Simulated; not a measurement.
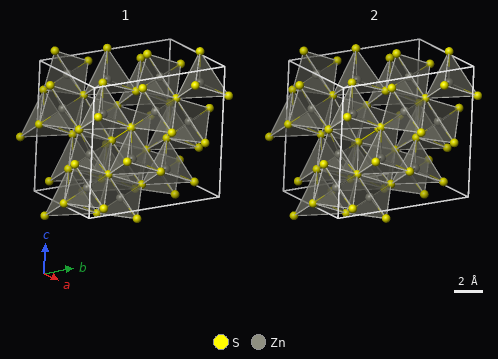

Two geometries of a defect cell of composition Zn₂₃S₂₅ (cell charge +1), drawn at one scale. One is the start of a relaxation, the other its converged end. The picture is a polyhedral view of the cell of the calculation (origin shifted), seen slightly off an axis.

Method: DFT PBE, scalar-relativistic, plane waves, PAW. (plane-wave cutoff 420 eV; k-point mesh 2 × 2 × 2; occupations gaussian; smearing width 0.01 eV; mesh shifted by (0.5, 0.5, 0.5); collinear spin; atoms relaxed in a fixed cell; force threshold 0.025 eV/Å; at most 45 steps)

Which of the two is the end point?

Answer. Structure 1 is the relaxed one. Case: S on a Zn site (b), charge +1, atoms relaxed at the host's cell. An S atom moves most: 0.27 Å along [1 1 1]. Largest moves by element: S 0.27 Å, Zn 0.07 Å. The cell stays as it was. Near-neighbour distances that change, for instance: S–Zn 2.437 → 2.509 Å, S–Zn 2.311 → 2.355 Å, S–Zn 2.303 → 2.338 Å, S–S 2.045 → 2.070 Å. Bond angles that change, for instance: S–S–Zn 102.3° → 106.8°, S–Zn–S 98.4° → 102.1°, Zn–S–Zn 115.6° → 112.0°. Over 3 geometry steps the energy falls by 0.207 eV per cell of the calculation. The largest force component goes from 0.64 to 0.011 eV/Å.

Limits of the set-up: the cell is charged, on a uniform background, and energies carry no finite-size correction.

The PBE relaxation behind this (48 atoms in its input) took 1.9 min of wall time on 4 threads of Intel Xeon 6975P-C (Granite Rapids), with a peak memory of 4.6 GiB. The command was `dft run input.yaml --threads 4 --pin off --max-ram 10240MiB --backend cpu --events-out ev --progress --plain --runs-dir out`. The machine was shared with other jobs. The program was a development build.
